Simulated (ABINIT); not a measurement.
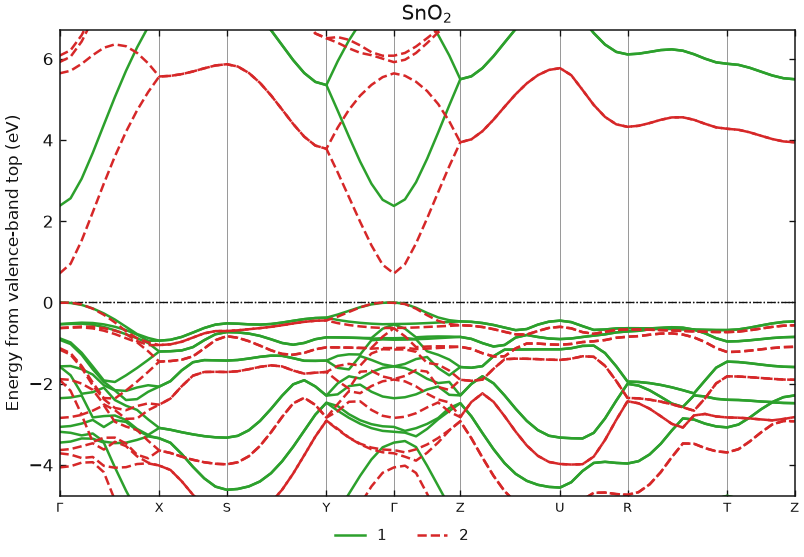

Band structures of SnO2, space group Pnnm, 6 atoms in the cell (a = 4.79 Å, b = 4.87 Å, c = 3.24 Å, α = 90.00°, β = 90.00°, γ = 90.00°), by two methods on the same cell. Each is counted from its own valence-band top.

Which curve is which? The methods: PBEsol, TB-mBJ.

Answer. 1 is TB-mBJ; 2 is PBEsol. TB-mBJ gives a gap of 2.38 eV along the path and PBEsol gives a gap of 0.71 eV along the path.

Settings. TB-mBJ: JTH PAW LDA v2.0, no spin polarisation, no spin-orbit coupling, 3×3×4 k mesh, 762 eV cutoff, Fermi-Dirac smearing of 0.05 eV (ABINIT 10.8.3 (patched build)). PBEsol: JTH PAW PBE v2.0, no spin polarisation, no spin-orbit coupling, 6×6×8 k mesh, 626 eV cutoff, Fermi-Dirac smearing of 0.05 eV (ABINIT 10.8.3 (patched build)).

In reduced coordinates of the cell that was run, X is (0, 0, 0.5), S is (0.5, 0, 0.5), Y is (0.5, 0, 0), Z is (0, 0.5, 0), U is (0, 0.5, 0.5), R is (0.5, 0.5, 0.5) and T is (0.5, 0.5, 0). Bands are joined in order of energy. The PAW data sets were made with another functional. The usual form of SnO2 is rutile. LDA, GGA and most meta-GGA functionals understate gaps. TB-mBJ: the k mesh is coarse, so the values aren't converged. TB-mBJ: the constant c of TB-mBJ comes from the pseudo density here, which moves gaps by up to 0.3 eV between sets of potentials.

Wall-clock times with 6 atoms in the input: TB-mBJ band structure, 4.2 min on 4 MPI ranks; PBEsol band structure, 6.2 min on one thread. They ran on Arm Neoverse V2. Launch command of the longer: `abinit run.abi > log 2>&1`. Each time covers all that its run computed. The hosts were shared with other jobs, which can slow a run.
